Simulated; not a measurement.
System: Al₂Ru, space group I4/mmm (No. 139).

Starting cell:
```cif
data_structure
_symmetry_space_group_name_H-M 'P 1'
_symmetry_Int_Tables_number 1
_cell_length_a 4.7638
_cell_length_b 4.7638
_cell_length_c 4.7638
_cell_angle_alpha 141.758
_cell_angle_beta 141.758
_cell_angle_gamma 55.193
_cell_volume 41.12
loop_
_atom_site_label
_atom_site_type_symbol
_atom_site_fract_x
_atom_site_fract_y
_atom_site_fract_z
_atom_site_occupancy
Al1 Al 0.65920 0.65920 0.00000 1
Al2 Al 0.34080 0.34080 0.00000 1
Ru1 Ru 0.00000 0.00000 0.00000 1
```

Calculation: volume and cell lengths of one structure relaxed by several density functionals; plane waves with PAW datasets, Γ-centred k mesh. All runs: no spin polarisation.

```json
{"setting": "occupations", "value": "Gaussian"}
{"setting": "smearing width", "value": "0.1 eV"}
```

The space group named is that of the starting cell.

Describe the result: the volume by functional. The cases: PBE+D3(BJ); LDA; PBE.

LDA gives 13.367 Å³/atom, PBE+D3(BJ) 13.567 Å³/atom and PBE 14.012 Å³/atom.

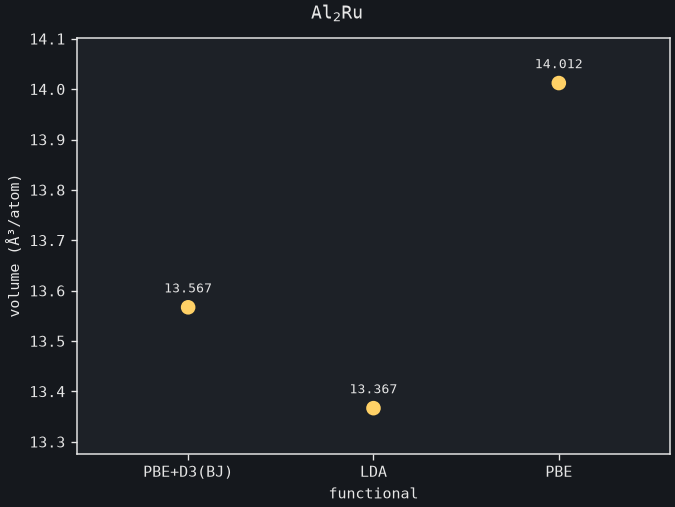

Wall-clock times with 3 atoms in the input, where recorded: PBE cell relaxation, 65 s; PBE+D3(BJ) cell relaxation, 66 s; LDA cell relaxation, 77 s. They ran on one thread of Arm Neoverse V2. This isn't a like-for-like benchmark. The hosts were shared, so the times are rough. The program was a development build.
